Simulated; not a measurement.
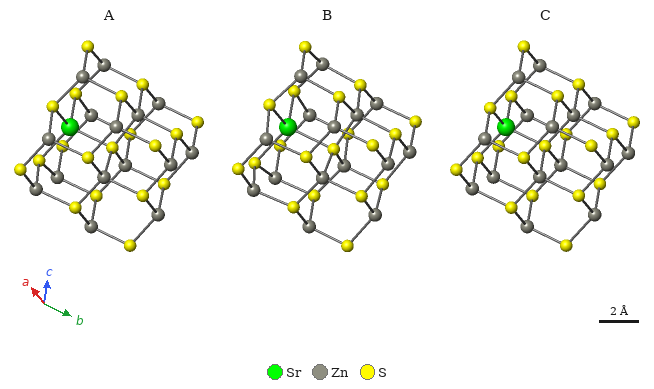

3 geometries from one relaxation of a defect cell of composition SrZn$_{15}$S$_{16}$, in shuffled order. Style: ball-and-stick. Shown: the atoms within 5.8 Å of the atom that moves most (axes of the cell of the calculation (origin shifted)), from a free direction.

Theory: DFT PBEsol, scalar-relativistic, plane waves, PAW. Settings: plane-wave cutoff 420 eV; k-point mesh 2 × 2 × 2; occupations gaussian; smearing width 0.02 eV; mesh shifted by (0.5, 0.5, 0.5); no spin polarisation; atoms relaxed in a fixed cell; force threshold 0.03 eV/Å; at most 40 steps.

### Put them in the order of the run, from the start to the converged end.

C, A, B. They are steps 0, 1, 4, at +3.658 eV per cell of the calculation, +0.780 eV per cell of the calculation relative to the last. The largest moves, 0.39 Å, are those of S atoms. Largest moves by element: S 0.39 Å, Zn 0.09 Å. Sr stays in place. The cell doesn't change. Near-neighbour distances that change, for instance: S–Sr 2.319 → 2.713 Å, S–Zn 2.319 → 2.282 Å, S–Zn 2.319 → 2.313 Å. Bond angles that change, for instance: S–Zn–S 109.5° → 100.4°, Sr–S–Zn 109.5° → 101.3°, Zn–S–Zn 109.5° → 116.2°. Over 4 geometry steps the energy falls by 3.658 eV per cell of the calculation. The largest force component goes from 3.2 to 0.0013 eV/Å. Cost: 33 s on 8 threads of Arm Neoverse V2, with other jobs on the host, peak memory 1.4 GiB.
